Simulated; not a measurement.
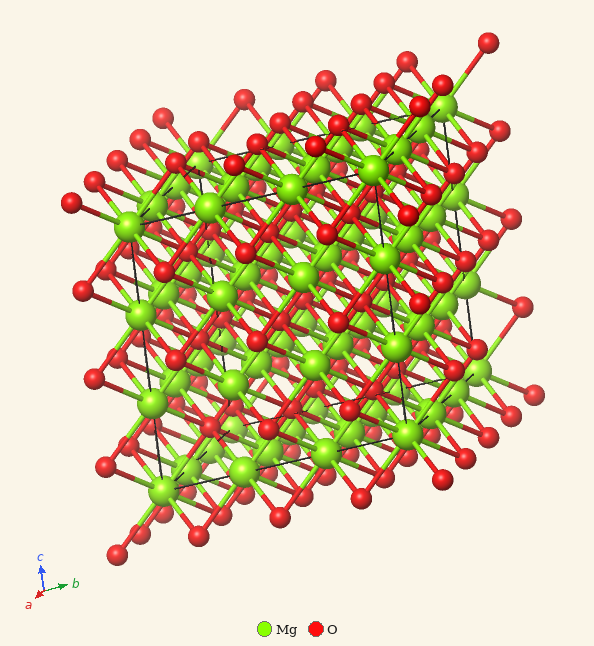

We look at a ball-and-stick model of the crystal slightly off an axis. One simulation cell is outlined, and atoms on its boundary appear in each equivalent place. A few atoms beyond the faces are included.

The box has a = 8.56 Å, b = 8.56 Å, c = 8.56 Å, α = 60.00°, β = 60.00°, γ = 60.00°.

Treated as bonds: Mg–O up to 2.54 Å (cut-off distances).

The composition is Mg$_{27}$O$_{26}$.

Question: Which Bravais lattice does it have?

Answer: Face-centred cubic.

Question: What does the coordination shell of O look like?

Answer: Six Mg in an octahedral arrangement at about 2.0 Å.

Question: Describe the connectivity.

Answer: The bonds build a three-dimensional framework.

Source of the structure: a structure as deposited in the Crystallography Open Database, repeated into a supercell with a point defect put in. The atoms were relaxed in a fixed cell with DFT, PBE, plane-wave PAW, scalar-relativistic, frozen cores.

At this level of theory the cell isn't at rest (compressed, at 32 GPa), so its distances can differ from those at equilibrium, the more so the softer the solid.

Cost: the run behind this (53 atoms in its input) took 18 s of wall time on 4 threads of Intel Xeon 6975P-C (Granite Rapids), with a peak memory of 2.6 GiB. The command was `dft run input.yaml --threads 4 --pin off --max-ram 8192MiB --backend cpu --events-out ev --progress --plain --runs-dir out`. The host was shared, and the program was a development build.
